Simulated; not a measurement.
The structure in question:

```cif
data_structure
_symmetry_space_group_name_H-M 'P 1'
_symmetry_Int_Tables_number 1
_cell_length_a 4.0050
_cell_length_b 4.0050
_cell_length_c 3.8448
_cell_angle_alpha 90.000
_cell_angle_beta 90.000
_cell_angle_gamma 90.000
_cell_volume 61.67
loop_
_atom_site_label
_atom_site_type_symbol
_atom_site_fract_x
_atom_site_fract_y
_atom_site_fract_z
_atom_site_occupancy
Na1 Na 0.00000 0.00000 0.00000 1
Mg1 Mg 0.50000 0.50000 0.50000 1
F1 F 0.50000 0.50000 0.00000 1
F2 F 0.50000 0.00000 0.50000 1
F3 F 0.00000 0.50000 0.50000 1
```

Characterise the structure given above.

Answer. Chemical formula NaMgF₃. Space group: P4/mmm (No. 123). Lattice: primitive tetragonal. Counting shared atoms by their share gives 1 Na, 1 Mg, 3 F, or 5 atoms. Around each Na lie twelve F in a cuboctahedral arrangement at 2.78 to 2.83 Å. About every Mg there are six F in an octahedral arrangement at 1.92 to 2.00 Å. Each F atom is coordinated by four Na and two Mg in a distorted octahedral arrangement (2.78 to 2.83 Å to Na, 1.92 to 2.00 Å to Mg). The bonds build a three-dimensional framework.

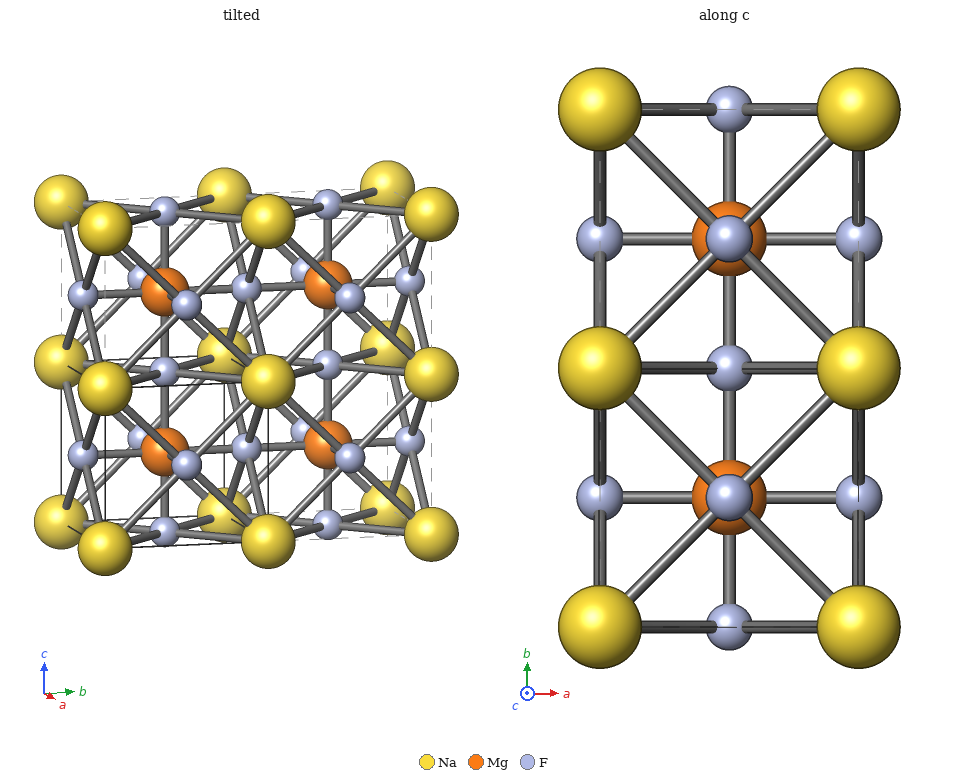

View slightly off an axis and along the c axis, drawn as a ball-and-stick model. The conventional unit cell (solid box) is repeated to 1×2×2 cells.

The cell started as a structure listed in the Materials Project. The cell was then strained or its atoms displaced on purpose. It was the input of a calculation with the program.

Time and hardware: the PBEsol single point behind this (5 atoms in its input) took 6.3 s on one thread (processor not recorded). The program was a development build.
